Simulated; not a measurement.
Ti$_{9}$CO$_{20}$ (cell with a defect)

Input

```
crystal:
  lattice:
    - [-1.8995999942, -5.6987999826, 4.8488731938]
    - [-5.6987999826, 1.8995999942, -4.8488731938]
    - [5.6987999826, -1.8995999942, -4.8488731938]
  atoms:
    - { symbol: C, position: [0.4, 0.8, 0.6] }
    - { symbol: Ti, position: [0.0, 0.0, 0.0] }
    - { symbol: Ti, position: [0.2, 0.4, 0.8] }
    - { symbol: Ti, position: [0.8, 0.6, 0.2] }
    - { symbol: Ti, position: [0.6, 0.2, 0.4] }
    - { symbol: Ti, position: [0.5, 0.25, 0.75] }
    - { symbol: Ti, position: [0.1, 0.45, 0.15] }
    - { symbol: Ti, position: [0.3, 0.85, 0.95] }
    - { symbol: Ti, position: [0.9, 0.05, 0.35] }
    - { symbol: Ti, position: [0.7, 0.65, 0.55] }
    - { symbol: O, position: [0.5, 0.0435185418, 0.5435185418] }
    - { symbol: O, position: [0.1, 0.2435185418, 0.9435185418] }
    - { symbol: O, position: [0.3, 0.6435185418, 0.7435185418] }
    - { symbol: O, position: [0.9, 0.8435185418, 0.1435185418] }
    - { symbol: O, position: [0.7, 0.4435185418, 0.3435185418] }
    - { symbol: O, position: [0.4, 0.5935185418, 0.3935185418] }
    - { symbol: O, position: [1.0, 0.7935185418, 0.7935185418] }
    - { symbol: O, position: [0.2, 0.1935185418, 0.5935185418] }
    - { symbol: O, position: [0.8, 0.3935185418, 0.9935185418] }
    - { symbol: O, position: [0.6, 0.9935185418, 0.1935185418] }
    - { symbol: O, position: [0.5, 0.4564814582, 0.9564814582] }
    - { symbol: O, position: [0.1, 0.6564814582, 0.3564814582] }
    - { symbol: O, position: [0.3, 0.0564814582, 0.1564814582] }
    - { symbol: O, position: [0.9, 0.2564814582, 0.5564814582] }
    - { symbol: O, position: [0.7, 0.8564814582, 0.7564814582] }
    - { symbol: O, position: [0.4, 0.0064814582, 0.8064814582] }
    - { symbol: O, position: [1.0, 0.2064814582, 0.2064814582] }
    - { symbol: O, position: [0.2, 0.6064814582, 0.0064814582] }
    - { symbol: O, position: [0.8, 0.8064814582, 0.4064814582] }
    - { symbol: O, position: [0.6, 0.4064814582, 0.6064814582] }
  host:
    lattice:
      - [-1.8995999942, 1.8995999942, 4.8488731938]
      - [1.8995999942, -1.8995999942, 4.8488731938]
      - [1.8995999942, 1.8995999942, -4.8488731938]
    atoms:
      - { symbol: Ti, position: [0.0, 0.0, 0.0] }
      - { symbol: Ti, position: [0.75, 0.25, 0.5] }
      - { symbol: O, position: [0.9564814582, 0.4564814582, 0.5] }
      - { symbol: O, position: [0.2064814582, 0.2064814582, 0.0] }
      - { symbol: O, position: [0.5435185418, 0.0435185418, 0.5] }
      - { symbol: O, position: [0.7935185418, 0.7935185418, 0.0] }
basis:
  ecutwfc: 420
  xc_grid: 2
kpoints:
  mp_grid: { grid: [2, 2, 2], shift: [0.5, 0.5, 0.5] }
hamiltonian:
  xc: pbe
scf:
  occupations: { method: gaussian, width: 0.02 }
output:
  forces: true
  stress: false
  eigenvalues: true
  charged_corrections: { defect_position: [0.4, 0.8, 0.6] }
  write_density: true
  write_potential: true
  elf: true
  volumetric_format: npy
relax:
  adjacent_minimum: "off"
  f_tol: 0.03
  max_steps: 40
```

Launched as:

```sh
dft run input.yaml --threads 8 --pin off --max-ram 16384MiB --backend cpu --events-out ev --progress --plain --runs-dir out
```

The fields are those of the relaxed geometry.

Computed without spin polarisation.

The calculation used an electronic-structure code, DFT PBE, scalar-relativistic, plane waves, PAW.

What will maps of the valence pseudo-density and electron localisation function show?

Answer. Ti–O (1.98 Å): ρ is about 0.64 e/Å³ halfway; the ELF peaks at about 0.80 in the valence shell of O, 0.6 Å from its nucleus, and is about 0.20 at the midpoint (no shared electron pair shows on this line).

Metal or insulator at this level of theory?

Answer. It is gapped, with a Kohn–Sham gap of 2.8 eV at the computed k-points (the band edges may lie off the mesh, which would make the gap smaller).

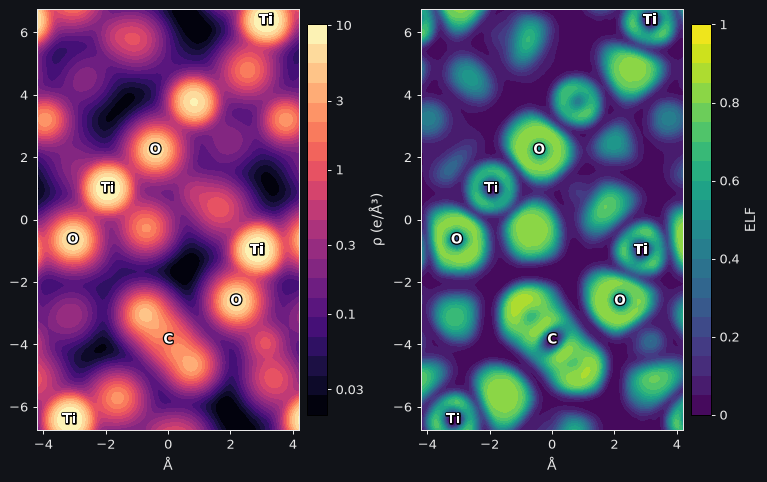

Computed valence pseudo-density and electron localisation function on the (101) plane of the calculation cell, in this order. Atoms just off the plane (Ti, 0.4 Å away and O, 0.4 Å away) can leave unmarked features too.

The density is the valence pseudo-density of a PAW calculation; it isn't the true density close to the nuclei.

The PBE relaxation behind this (30 atoms in its input) took 72 s on 8 threads of Arm Neoverse V2, with a peak memory of 1.1 GiB. The machine was shared, so the time is rough. The program was a development build.
